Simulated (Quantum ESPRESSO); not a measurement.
## Projected density-of-states run, with input and output: TaN (part 2 of 2)

The same run, continued: TaN (Fm-3m, 2 atoms in the cell); Kohn-Sham DFT of a periodic cell, PBEsol, DFT+U, GBRV 1.5 PBEsol, no spin polarisation (Quantum ESPRESSO 7.5); cutoff 761.92 eV, 10×10×10 k-mesh, fermi-dirac of 0.05 eV. The structure derives from a Materials Project entry.

Geometry of the input (Å; fractional positions):
```
0.0000  2.2113  2.2113
2.2113  0.0000  2.2113
2.2113  2.2113  0.0000
Ta 0.5000  0.5000  0.5000
N  0.0000  0.0000  0.0000
```

## Log, continued
```
   -48.5087 -15.5290 -14.8948 -14.8686   5.4758  11.4024  14.1708  14.3026
    22.0120  23.3615  23.3706  25.7903  28.4486  29.0267  31.8333  33.4126
    33.7899  42.3907

          k =-0.2121-0.3536 0.3536 (  1035 PWs)   bands (ev):

   -48.5113 -15.5059 -14.9077 -14.8506   5.3801  11.5210  14.2226  14.3466
    22.2523  22.6927  23.2394  25.9484  27.9907  29.0447  32.1239  33.5632
    34.1740  41.8509

          k =-0.1414-0.2828 0.2828 (  1040 PWs)   bands (ev):

   -48.5245 -15.3633 -14.8989 -14.8224   4.7358  12.4291  14.5231  14.8689
    21.1862  21.5300  23.0362  25.2591  27.0416  28.0780  32.7825  34.7280
    36.7646  40.0013

          k =-0.0707-0.2121 0.2121 (  1027 PWs)   bands (ev):

   -48.5410 -15.1513 -14.8693 -14.7950   3.9153  13.8009  15.1758  15.6446
    20.4471  20.5317  21.9329  23.6025  26.1164  26.3163  33.4170  36.1107
    39.7768  40.2023

          k = 0.0000-0.1414 0.1414 (  1017 PWs)   bands (ev):

   -48.5555 -14.9539 -14.8241 -14.7786   3.2245  15.3112  16.0792  16.4906
    19.7550  20.0831  20.7462  22.5043  24.3798  24.6256  31.9955  39.1794
    41.3885  43.6706

          k = 0.2828-0.0000 0.0000 (  1010 PWs)   bands (ev):

   -48.5436 -15.0354 -14.8638 -14.8638   3.6334  13.9482  16.5920  16.5920
    17.8839  22.0848  22.0848  22.5376  23.2451  27.6356  33.5653  38.6108
    38.8201  38.8201

          k = 0.3536 0.0707-0.0707 (  1024 PWs)   bands (ev):

   -48.5305 -15.1856 -14.8998 -14.8977   4.0957  13.3173  15.7591  16.1665
    18.1291  22.7606  22.8679  23.6606  24.2356  28.8611  34.4088  35.6835
    37.1161  39.0664

          k = 0.4243 0.1414-0.1414 (  1036 PWs)   bands (ev):

   -48.5167 -15.3453 -14.9447 -14.9196   4.6453  12.8042  14.7971  15.4666
    18.9811  23.5377  23.6195  25.2784  25.5495  29.3927  31.9836  35.3421
    35.8620  40.6354

          k =-0.2121-0.4950 0.4950 (  1035 PWs)   bands (ev):

   -48.5071 -15.4408 -15.0009 -14.9155   5.1010  12.3242  14.3617  14.8512
    20.2117  23.6406  23.6974  26.5229  27.1148  29.3026  30.8690  34.4835
    34.7828  42.0111

          k =-0.1414-0.4243 0.4243 (  1032 PWs)   bands (ev):

   -48.5063 -15.4446 -15.0418 -14.8890   5.2683  12.0468  14.4100  14.4853
    21.7253  22.8015  22.9859  26.2635  28.6788  28.9821  31.4024  33.4818
    34.9805  42.1315

          k =-0.0707-0.3536 0.3536 (  1036 PWs)   bands (ev):

   -48.5149 -15.3696 -15.0390 -14.8504   5.0342  12.2345  14.4261  14.7203
    21.8864  21.9054  23.1456  24.8491  28.1777  29.0343  32.1731  33.6485
    36.8365  41.4052

          k = 0.0000-0.2828 0.2828 (  1023 PWs)   bands (ev):

   -48.5279 -15.2588 -14.9732 -14.8145   4.5007  12.8912  14.6728  15.1711
    20.9652  21.3044  23.1473  23.6352  27.1821  28.0226  33.4643  34.1022
    39.3556  40.8389

          k = 0.4243 0.0000-0.0000 (  1030 PWs)   bands (ev):

   -48.5202 -15.2438 -14.9462 -14.9462   4.1879  13.3190  16.4953  16.4953
    16.9233  23.1465  23.7393  23.7393  24.2428  29.6263  33.7334  36.5867
    36.8819  36.8819

          k = 0.4950 0.0707-0.0707 (  1039 PWs)   bands (ev):

   -48.5088 -15.3387 -14.9971 -14.9743   4.3973  13.4629  15.5528  16.2292
    17.5740  23.8855  24.2303  24.3674  25.1994  29.6332  31.5102  36.1395
    36.1538  39.0708

          k =-0.1414-0.5657 0.5657 (  1031 PWs)   bands (ev):

   -48.5014 -15.3829 -15.0818 -14.9735   4.6801  13.5316  14.7044  15.6277
    18.6012  24.0985  24.1727  25.6379  26.4082  29.0047  30.6896  35.3267
    35.7709  40.8481

          k =-0.0707-0.4950 0.4950 (  1040 PWs)   bands (ev):

   -48.5011 -15.3487 -15.1807 -14.9438   4.9598  13.0739  14.4911  15.0297
    19.9979  23.4351  23.5455  26.0721  27.4016  29.8154  31.2088  33.4197
    36.2423  40.7323

          k =-0.0000-0.4243 0.4243 (  1029 PWs)   bands (ev):

   -48.5064 -15.3266 -15.1824 -14.8968   5.1156  12.4875  14.5718  14.6053
    21.6996  22.6512  22.7275  25.1089  28.7661  30.2825  31.4225  32.6715
    36.9003  40.0984

          k = 0.5657-0.0000 0.0000 (  1034 PWs)   bands (ev):

   -48.4990 -15.3963 -15.0129 -15.0129   4.2878  14.0145  16.2715  16.6270
    16.6270  23.7013  24.6392  24.6392  25.3938  28.8933  30.7180  36.6160
    36.6160  39.2725

          k =-0.0707-0.6364 0.6364 (  1031 PWs)   bands (ev):

   -48.4933 -15.4206 -15.0625 -15.0205   4.3635  14.4032  15.3945  16.3829
    17.3787  24.4033  24.5983  24.6542  26.1081  28.0756  30.3673  36.3020
    36.7648  40.4388

          k = 0.0000-0.5657 0.5657 (  1037 PWs)   bands (ev):

   -48.4954 -15.3729 -15.1558 -14.9940   4.6124  14.2731  14.5546  15.7333
    18.4743  24.1142  24.1967  25.8174  26.2044  28.6526  30.8833  34.8511
    36.9592  40.2426

          k =-0.7071 0.0000 0.0000 (  1034 PWs)   bands (ev):

   -48.4892 -15.4514 -15.0384 -15.0384   4.2477  14.6366  16.0440  16.7198
    16.7198  23.9319  24.8297  24.8297  25.9877  27.6601  29.9807  37.0054
    37.0054  40.3632

          k = 0.2828 0.1414 0.0000 (  1024 PWs)   bands (ev):

   -48.5393 -15.1264 -14.8941 -14.8228   3.8996  13.6872  15.6070  15.8581
    19.1053  21.7945  22.2337  23.0458  24.8750  27.6373  33.8492  35.8142
    39.3069  40.3379

          k = 0.3536 0.2121-0.0707 (  1032 PWs)   bands (ev):

   -48.5246 -15.2926 -14.9519 -14.8473   4.5416  12.8144  14.8135  15.2358
    19.7793  22.4483  23.2787  24.2235  26.3426  28.7534  33.0080  34.6326
    37.5884  40.4812

          k =-0.2828-0.4243 0.5657 (  1041 PWs)   bands (ev):

   -48.5119 -15.4283 -14.9808 -14.8781   5.1051  12.1301  14.3759  14.7174
    20.7688  23.1891  23.3624  25.7694  27.4629  29.2418  31.6753  33.9259
    35.5188  42.0922

          k =-0.2121-0.3536 0.4950 (  1036 PWs)   bands (ev):

   -48.5063 -15.4794 -14.9878 -14.8929   5.3360  11.8598  14.3144  14.4525
    21.8626  22.3563  23.7027  26.5379  28.2514  28.9555  31.4181  33.8584
    34.1647  42.4735

          k = 0.4243 0.1414-0.0000 (  1036 PWs)   bands (ev):

   -48.5185 -15.2836 -14.9808 -14.9143   4.4208  13.1168  15.5049  15.5743
    18.4339  23.5321  23.5645  23.9671  25.3883  29.5477  32.6884  35.0811
    37.3225  38.8294

          k =-0.2121-0.4950 0.6364 (  1041 PWs)   bands (ev):

   -48.5080 -15.3626 -15.0486 -14.9420   4.7677  13.0278  14.7516  15.2097
    19.2779  23.5982  24.0319  24.9416  26.8533  29.6189  31.1008  34.5186
    36.3325  40.5809

          k =-0.1414-0.4243 0.5657 (  1037 PWs)   bands (ev):

   -48.5029 -15.3877 -15.1063 -14.9479   5.0252  12.8213  14.4617  14.8678
    20.4372  22.6028  24.1703  26.2921  27.1890  29.9169  31.0044  33.9931
    35.3665  41.3724

          k =-0.0707-0.3536 0.4950 (  1034 PWs)   bands (ev):

   -48.5053 -15.3652 -15.1303 -14.9205   5.0885  12.5916  14.5251  14.6718
    21.4459  21.9576  23.7574  25.5091  28.0988  30.2144  31.2975  33.2190
    36.0716  40.8043

          k = 0.0000-0.2828 0.4243 (  1036 PWs)   bands (ev):

   -48.5135 -15.3345 -15.0710 -14.8789   4.9060  12.5687  14.6179  14.8377
    20.5280  23.1433  23.2208  24.4444  27.7403  29.4875  31.9033  33.7804
    37.3011  40.4195

          k =-0.1414-0.5657 0.7071 (  1037 PWs)   bands (ev):

   -48.5003 -15.3806 -15.0510 -15.0042   4.4886  13.8657  15.3215  15.6905
    18.1122  24.0683  24.4747  24.5916  26.2301  28.9315  30.8125  35.4616
    36.5875  40.1381

          k =-0.0707-0.4950 0.6364 (  1035 PWs)   bands (ev):

   -48.4975 -15.3610 -15.1374 -15.0093   4.6815  14.0373  14.6585  15.2873
    19.0614  23.3340  24.6314  25.3963  26.5134  29.2327  31.1083  34.6386
    36.4836  40.8415

          k = 0.0000-0.4243 0.5657 (  1036 PWs)   bands (ev):

   -48.5002 -15.2729 -15.2531 -14.9733   4.9151  13.3684  14.5348  14.9463
    20.3354  22.3847  24.2946  25.7265  26.9035  30.5642  32.0207  32.7018
    36.5536  40.0891

          k =-0.7071 0.1414 0.0000 (  1030 PWs)   bands (ev):

   -48.4925 -15.4114 -15.0778 -15.0419   4.4345  14.5913  15.2561  15.6687
    18.0465  24.1012  24.6629  24.8339  26.3325  28.1793  30.5006  35.8862
    36.9525  40.6920

          k =-0.1414-0.4243 0.7071 (  1043 PWs)   bands (ev):

   -48.5019 -15.3324 -15.1502 -14.9844   4.8636  13.3772  14.7288  14.7907
    20.1828  22.5097  24.4619  25.1084  27.2175  30.1740  31.4584  33.6636
    36.3340  40.4836

          k =-0.0707-0.3536 0.6364 (  1040 PWs)   bands (ev):

   -48.5000 -15.2944 -15.2068 -15.0086   4.8996  13.5569  14.5597  14.7863
    21.2226  21.2785  24.6386  25.8310  26.3117  31.0370  31.9368  33.1710
    35.9438  40.7196

          k =-0.7071 0.2828 0.0000 (  1042 PWs)   bands (ev):

   -48.4978 -15.3076 -15.1805 -15.0471   4.7674  14.3154  14.5486  14.7098
    20.0833  22.2836  24.8407  25.3969  26.0857  30.4499  31.9055  33.8538
    36.2710  40.3725

     the Fermi energy is    21.4086 ev

!    total energy              =    -161.66376853 Ry
     estimated scf accuracy    <          2.3E-10 Ry
     smearing contrib. (-TS)   =      -0.00039955 Ry
     internal energy E=F+TS    =    -161.66336897 Ry

     The total energy is F=E-TS. E is the sum of the following terms:
     one-electron contribution =      -5.85977016 Ry
     hartree contribution      =      14.71029679 Ry
     xc contribution           =     -47.47113050 Ry
     ewald contribution        =    -123.37630299 Ry
     Hubbard energy            =       0.33353789 Ry

     convergence has been achieved in  10 iterations

     negative rho (up, down):  9.950E-02 0.000E+00

     Forces acting on atoms (cartesian axes, Ry/au):

     atom    1 type  1   force =    -0.00000000   -0.00000000    0.00000000
     atom    2 type  2   force =    -0.00000000   -0.00000000    0.00000000

     Total force =     0.000000     Total SCF correction =     0.000000

     Computing stress (Cartesian axis) and pressure

     negative rho (up, down):  9.950E-02 0.000E+00
          total   stress  (Ry/bohr**3)                   (kbar)     P=      -71.21
  -0.00048409   0.00000000   0.00000000          -71.21        0.00        0.00
   0.00000000  -0.00048409   0.00000000            0.00      -71.21        0.00
   0.00000000   0.00000000  -0.00048409            0.00        0.00      -71.21

=------------------------------------------------------------------------------=
   JOB DONE.
=------------------------------------------------------------------------------=
```

## File pp_density.out
```
This program is part of the open-source Quantum ESPRESSO suite
     for quantum simulation of materials; please cite
         "P. Giannozzi et al., J. Phys.:Condens. Matter 21 395502 (2009);
         "P. Giannozzi et al., J. Phys.:Condens. Matter 29 465901 (2017);
         "P. Giannozzi et al., J. Chem. Phys. 152 154105 (2020);
          URL
     in publications or presentations arising from this work. More details at

     ./tmp/pwscf.save/

     IMPORTANT: XC functional enforced from input :
     Exchange-correlation= PBESOL
                           (   1   4  10   8   0   0   0)
     Any further DFT definition will be discarded
     Please, verify this is what you really want

     G-vector sticks info
     --------------------
     sticks:   dense  smooth     PW     G-vecs:    dense   smooth      PW
     Sum        1069     547    163                23409     8363    1459

     Using Slab Decomposition

     negative rho (up, down):  9.950E-02 0.000E+00

     Calling punch_plot, plot_num =   0
     Writing data to file  density.dat
     Reading data from file  density.dat

     Writing data to be plotted to file density.cube
     Plot Type: 3D                     Output format: Gaussian cube

=------------------------------------------------------------------------------=
   JOB DONE.
=------------------------------------------------------------------------------=
```

## File pp_potential.out
```
This program is part of the open-source Quantum ESPRESSO suite
     for quantum simulation of materials; please cite
         "P. Giannozzi et al., J. Phys.:Condens. Matter 21 395502 (2009);
         "P. Giannozzi et al., J. Phys.:Condens. Matter 29 465901 (2017);
         "P. Giannozzi et al., J. Chem. Phys. 152 154105 (2020);
          URL
     in publications or presentations arising from this work. More details at

     ./tmp/pwscf.save/

     IMPORTANT: XC functional enforced from input :
     Exchange-correlation= PBESOL
                           (   1   4  10   8   0   0   0)
     Any further DFT definition will be discarded
     Please, verify this is what you really want

     G-vector sticks info
     --------------------
     sticks:   dense  smooth     PW     G-vecs:    dense   smooth      PW
     Sum        1069     547    163                23409     8363    1459

     Using Slab Decomposition

     negative rho (up, down):  9.950E-02 0.000E+00

     Calling punch_plot, plot_num =  11
     Writing data to file  potential.dat
     Reading data from file  potential.dat

     Writing data to be plotted to file potential.cube
     Plot Type: 3D                     Output format: Gaussian cube

=------------------------------------------------------------------------------=
   JOB DONE.
=------------------------------------------------------------------------------=
```

## File projwfc.out
```
This program is part of the open-source Quantum ESPRESSO suite
     for quantum simulation of materials; please cite
         "P. Giannozzi et al., J. Phys.:Condens. Matter 21 395502 (2009);
         "P. Giannozzi et al., J. Phys.:Condens. Matter 29 465901 (2017);
         "P. Giannozzi et al., J. Chem. Phys. 152 154105 (2020);
          URL
     in publications or presentations arising from this work. More details at

     ./tmp/pwscf.save/

     IMPORTANT: XC functional enforced from input :
     Exchange-correlation= PBESOL
                           (   1   4  10   8   0   0   0)
     Any further DFT definition will be discarded
     Please, verify this is what you really want

     G-vector sticks info
     --------------------
     sticks:   dense  smooth     PW     G-vecs:    dense   smooth      PW
     Sum        1069     547    163                23409     8363    1459

     Using Slab Decomposition

     negative rho (up, down):  9.950E-02 0.000E+00

     Optimized tetrahedron method (read from file)
     [opt_tetra]  Optimized tetrahedron method is used.

     Calling projwave ....
     Subspace diagonalization in iterative solution of the eigenvalue problem:
     a serial algorithm will be used

  Problem Sizes
  natomwfc =           17
  nbnd     =           18
  nkstot   =          120
  npwx     =         1044
  nkb      =           33

     Atomic states used for projection
     (read from pseudopotential files):

     state #   1: atom   1 (Ta ), wfc  1 (l=0 m= 1)
     state #   2: atom   1 (Ta ), wfc  2 (l=1 m= 1)
     state #   3: atom   1 (Ta ), wfc  2 (l=1 m= 2)
     state #   4: atom   1 (Ta ), wfc  2 (l=1 m= 3)
     state #   5: atom   1 (Ta ), wfc  3 (l=2 m= 1)
     state #   6: atom   1 (Ta ), wfc  3 (l=2 m= 2)
     state #   7: atom   1 (Ta ), wfc  3 (l=2 m= 3)
     state #   8: atom   1 (Ta ), wfc  3 (l=2 m= 4)
     state #   9: atom   1 (Ta ), wfc  3 (l=2 m= 5)
     state #  10: atom   1 (Ta ), wfc  4 (l=0 m= 1)
     state #  11: atom   1 (Ta ), wfc  5 (l=1 m= 1)
     state #  12: atom   1 (Ta ), wfc  5 (l=1 m= 2)
     state #  13: atom   1 (Ta ), wfc  5 (l=1 m= 3)
     state #  14: atom   2 (N  ), wfc  1 (l=0 m= 1)
     state #  15: atom   2 (N  ), wfc  2 (l=1 m= 1)
     state #  16: atom   2 (N  ), wfc  2 (l=1 m= 2)
     state #  17: atom   2 (N  ), wfc  2 (l=1 m= 3)

[... projections at each k point ...]
Lowdin Charges:

     Atom #   1: total charge =  12.6288, s =  2.2080,
     Atom #   1: total charge =  12.6288, p =  6.7963, pz=  2.2654, px=  2.2654, py=  2.2654,
     Atom #   1: total charge =  12.6288, d =  3.6244, dz2=  0.5686, dxz=  0.8291, dyz=  0.8291, dx2-y2=  0.5686, dxy=  0.8291,
     Atom #   2: total charge =   5.3318, s =  1.2898,
     Atom #   2: total charge =   5.3318, p =  4.0419, pz=  1.3473, px=  1.3473, py=  1.3473,
     Atom #   2: total charge =   5.3318, d =  0.0000, dz2=  0.0000, dxz=  0.0000, dyz=  0.0000, dx2-y2=  0.0000, dxy=  0.0000,
     Spilling Parameter:   0.0022

=------------------------------------------------------------------------------=
   JOB DONE.
=------------------------------------------------------------------------------=
```

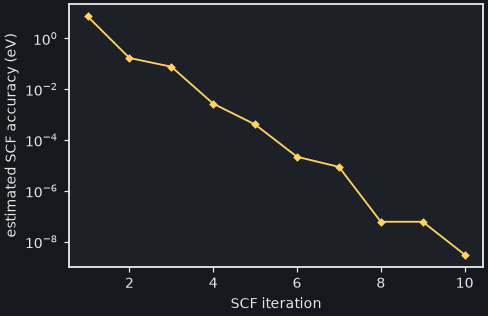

**Figure 1.** Convergence of the self-consistent field: estimated SCF accuracy against the iteration. The field takes 10 iterations in all.

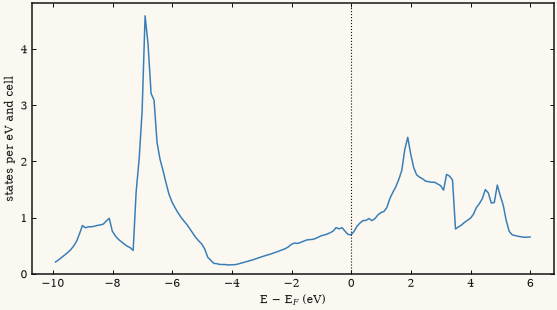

**Figure 2.** Density of states from the levels on the mesh of the run, whose fine structure reflects that mesh, with energies from the Fermi level of the run. At the top of the window the curve may fall because the computed bands end.

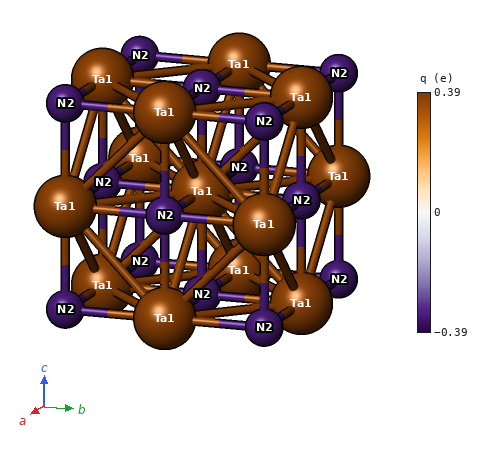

**Figure 3.** Löwdin charges, as the colour of each atom (ball-and-stick view of the cell 4 times as large as that of the calculation, set on its symmetry axes, seen slightly off an axis; atoms are numbered from 1 in the order of the input). By element: Ta +0.37 and N −0.33 e.

## Summary

```csv
quantity,value
outcome,converged
space group (tolerance 0.01 Å),Fm-3m (225)
electrons treated,18
free energy,−2199.5476 eV
Fermi energy,21.409 eV
gap on the k-point mesh,none (metallic)
pressure,−7.12 GPa
largest force (length of the vector),under 0.001 eV/Å
wall time,27 s (CPU time 49 s)
peak memory,0.28 GiB
```

Notes on the run: negative rho. Spin–orbit coupling is left out, which matters for Ta. The cell is under a tension of 7.1 GPa at this level, so it is not at its volume of zero pressure.

Hardware used: 2 MPI ranks of Arm Neoverse V2. The host was shared with other jobs.
